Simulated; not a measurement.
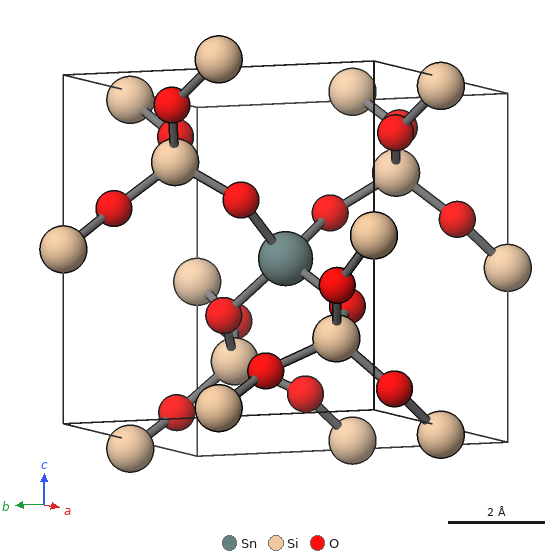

Shown here is a ball-and-stick view of the crystal, taken from a general direction. Lines trace the edges of the supercell. The host is SiO$_{2}$, in a cell of 24 sites, and the cell is neutral.

**Identify the point defect.**

Tin on a silicon site (a substitutional impurity). It is bonded to four O in a tetrahedral arrangement at about 1.9 Å.

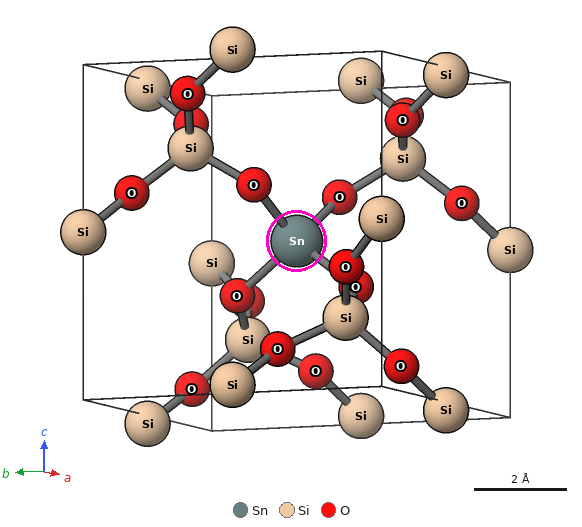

The same cell with a ring at the defect's site.

The atoms were relaxed in the host's cell with DFT PBE, scalar-relativistic, plane waves, PAW.

The PBE relaxation behind this (24 atoms in its input) took 8.3 s of wall time on 8 threads of Arm Neoverse V1, with a peak memory of 0.56 GiB. The machine was shared, and the program was a development build.
